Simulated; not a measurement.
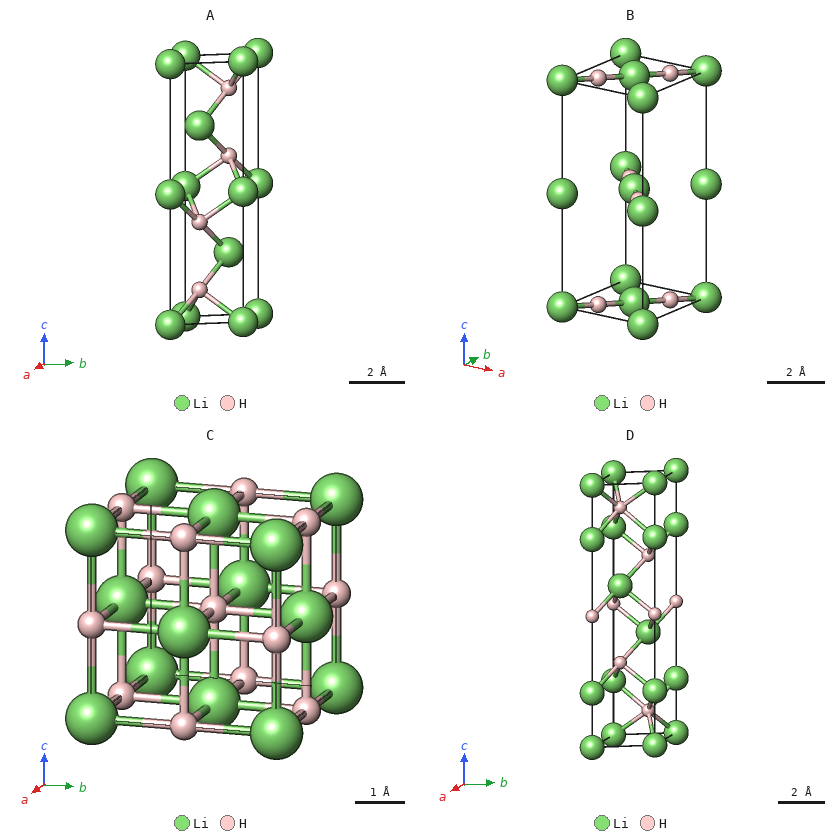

Four structures of LiH, each relaxed to rest (conventional cells in solid outline, small ones repeated, each panel with its own scale). Method: DFT PBE, scalar-relativistic, plane waves, PAW, without spin polarisation.

> Give the type and space group of each panel.

A: 8 atoms a cell on a primitive hexagonal lattice, P6_3/mmc; B: 8 atoms a cell on a base-centred monoclinic lattice, C2/c; C: rock salt (NaCl type), Fm-3m; D: 10 atoms a cell on a primitive hexagonal lattice, P-3m1.

> Which of these is lowest in energy, and how far above it do the others lie?

C, then D (+22 meV/atom), A (+41 meV/atom) and B (+327 meV/atom), energies at zero smearing.

> Collect the results in a table.

| panel | structure | E − E(lowest) (meV/atom) | volume (Å³/atom) | gap (eV) |
| --- | --- | --- | --- | --- |
| C | Fm-3m | 0 | 8.0 | 2.98 |
| D | P-3m1 | 22 | 8.1 | 3.46 |
| A | P6_3/mmc | 41 | 8.2 | 2.65 |
| B | C2/c | 327 | 18.4 | 1.91 |

Some of these may be structure types tried for this composition rather than known phases, and the most stable form need not be among them. Gaps are taken on the k-mesh, the band path or extra points of each run.

Wall times: PBE single point (4 atoms), 3.4 s on 2 threads of Intel Xeon 6975P-C (Granite Rapids); PBE cell relaxation (3 runs, 4 to 10 atoms), 8.2 to 13 s each on one thread of Arm Neoverse V1. Each time covers all that its run computed. The hosts were shared, so the times are rough. The program was a development build.
